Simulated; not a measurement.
B$_{3}$HN$_{3}$: single-point calculation (part 1 of 3)

- system: B$_{3}$HN$_{3}$ (slab, 7 atoms in the cell)
- method: DFT PBE+D3(BJ), scalar-relativistic, plane waves, PAW, spin-polarised

The structure derives from an entry of the Crystallography Open Database. It belongs to a series of runs on one base structure; here: H lifted by +0.70 A from its best place.

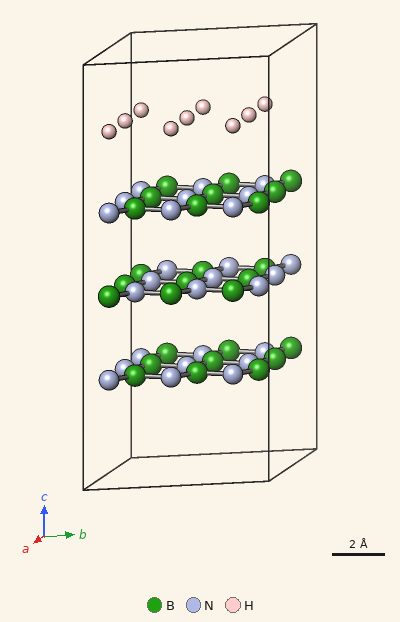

**Figure 1.** The structure (ball-and-stick view of the 3 × 3 repeat of the cell, with the vacuum cut short, seen slightly off an axis).

## Key numbers

```csv
quantity,value
outcome,converged
electrons treated,25
free energy,−1641.5240 eV
"work function, top face",6.46 eV
"work function, bottom face",5.69 eV
Fermi energy,−1.644 eV
gap on the k-point mesh,none (metallic)
net moment of the cell,0.15 μB
integrated absolute moment,0.16 μB
work function (upper face),6.46 eV
largest force (length of the vector),0.063 eV/Å
hardware,"1 thread of Arm Neoverse V1, 24 GiB of memory available, shared host"
wall time,52 s
peak memory,0.38 GiB
```

## Remarks

The program warns: no lower state was ruled out; the exchange-correlation potential is rough where the density is thin.

## Input
```yaml
crystal:
  lattice:
    - [2.50643816, 0.0, 0.0]
    - [-1.25321908, 2.1706391196, 0.0]
    - [0.0, 0.0, 25.6168458209]
  atoms:
    - { symbol: B, position: [0.3333333333, 0.6666666667, 0.3318129039] }
    - { symbol: "N", position: [0.6666666667, 0.3333333333, 0.3318129039] }
    - { symbol: B, position: [0.6666666667, 0.3333333333, 0.4609631878] }
    - { symbol: "N", position: [0.3333333333, 0.6666666667, 0.4609631878] }
    - { symbol: B, position: [0.3333333333, 0.6666666667, 0.5901134717] }
    - { symbol: "N", position: [0.6666666667, 0.3333333333, 0.5901134717] }
    - { symbol: H, position: [0.6666666667, 1.3333333333, 0.7158833031], spin: 1.0 }
basis:
  ecutwfc: 420
kpoints:
  mp_grid: { grid: [12, 12, 1] }
hamiltonian:
  xc: pbe
  dispersion: d3bj
scf:
  occupations: { method: gaussian, width: 0.05 }
output:
  forces: true
  stress: true
  eigenvalues: true
  populations: true
  write_density: true
  write_potential: true
  elf: true
  volumetric_format: npy
magnetization:
  spin_polarized: true
efield:
  axis: 3
  dipole_correction: true
  ramp_width: 0.04
```

Run as:
```bash
dft run input.yaml --threads 1 --pin off --max-ram 2560MiB --backend cpu --events-out ev --progress --plain --runs-dir out
```

## The program's output
```
Engine: dft, aarch64-unknown-linux-gnu
Pseudopotentials: kind: paw
Pseudopotential: B, paw, valence charge 3, recommended cutoff 420 eV (normal), B.paw
Pseudopotential: N, paw, valence charge 5, recommended cutoff 420 eV (normal), N.paw
Pseudopotential: H, paw, valence charge 1, recommended cutoff 420 eV (normal), H.paw
Functional definition: PBE
  parameter kappa = 0.804
  parameter beta = 0.06672455060314922
  exchange = pbe_x(kappa = kappa, mu = beta*pi^2/3)
  correlation = pbe_c(beta = beta)
Crystal: 7 atoms, lattice volume = 139.370 Å³
Basis set: ecut = 420 eV, 2719 PW (Γ), exchange–correlation on 36×36×360 points (8 copies of the dense FFT grid, shifted against one another)
Bands: 20, of which v1, the nominal top of the filled ones, is band 13 counted from 1 (12 counted from 0)
Symmetry: 6 space group operations
k-points: 19 of 144 (time reversal used)
Non-local potential: B, projectors of the file, l = 0: 2, l = 1: 2, l = 2: 1
Non-local potential: N, projectors of the file, l = 0: 2, l = 1: 2, l = 2: 1
Non-local potential: H, projectors of the file, l = 0: 2, l = 1: 1
PAW form: soft (Blöchl's): semilocal exchange-correlation on the pseudo side does not see the compensation charge
PAW one-centre angular grid: B, 110 points (default); XC on 64 Gauss nodes
PAW one-centre angular grid: N, 110 points (default); XC on 64 Gauss nodes
PAW one-centre angular grid: H, 110 points (default); XC on 64 Gauss nodes
Starting moments: Σ|m| = 1 μB on 1 of 7 sites
Initial wavefunctions: pseudopotential atomic-orbital guess
Functional: x = pbe(κ = 0.804, μ = 0.2195149727645171), c = pbe(β = 0.06672455060314922)
```
